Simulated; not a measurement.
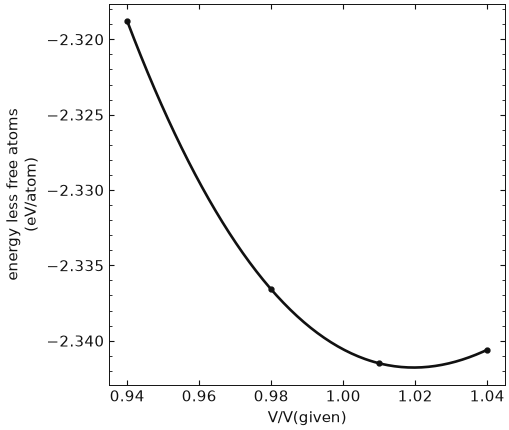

The plot gives the computed energy less free atoms against V/V(given) for AgI, space group P4/nmm (No. 129).

The given structure:
```cif
data_structure
_symmetry_space_group_name_H-M 'P 1'
_symmetry_Int_Tables_number 1
_cell_length_a 4.5800
_cell_length_b 4.5800
_cell_length_c 6.0000
_cell_angle_alpha 90.000
_cell_angle_beta 90.000
_cell_angle_gamma 90.000
_cell_volume 125.86
loop_
_atom_site_label
_atom_site_type_symbol
_atom_site_fract_x
_atom_site_fract_y
_atom_site_fract_z
_atom_site_occupancy
Ag1 Ag 0.00000 0.00000 0.00000 1
Ag2 Ag 0.50000 0.50000 0.00000 1
I1 I 0.50000 0.00000 0.30000 1
I2 I 0.00000 0.50000 0.70000 1
```

Computed with an electronic-structure code: periodic Kohn-Sham DFT of a crystal at fixed atoms, scaled to the stated factor times the given cell; pressure positive in compression, energy less spherical unpolarised free atoms. Level: PBE.

```csv
setting,value
method,all-electron LAPW
relativity,scalar
k mesh,5×5×4
occupations,Fermi–Dirac
smearing width,0.01 eV
basis error target,1 (meV/atom)
nucleus,Gaussian
```

V(given) is 31.46 Å³/atom.

From this curve and the settings, what does the calculation give for the pressure at the same points?

The pressure falls from 3.200 GPa at V/V(given) 0.94 to −0.583 GPa at 1.04, and changes sign near 1.02.

```json
{"V/V(given)": "0.94", "pressure (GPa)": "3.200"}
{"V/V(given)": "0.98", "pressure (GPa)": "1.398"}
{"V/V(given)": "1.01", "pressure (GPa)": "0.315"}
{"V/V(given)": "1.04", "pressure (GPa)": "-0.583"}
```

Caveats: no spin-orbit coupling on heavy atoms; shape and atomic fractions are frozen while scaling, which makes layered, chain and framework solids too stiff.

Cost: 4 timed runs behind this (inputs of 4 atoms) needed 18 to 20 s of wall time each, on one thread of Intel Xeon 6975P-C (Granite Rapids). Launch command: `dft run input.yaml --threads 1 --pin off --max-ram 4096MiB --backend cpu --events-out ev --progress --plain --runs-dir out`. The hosts were shared with other jobs. The program was a development build.
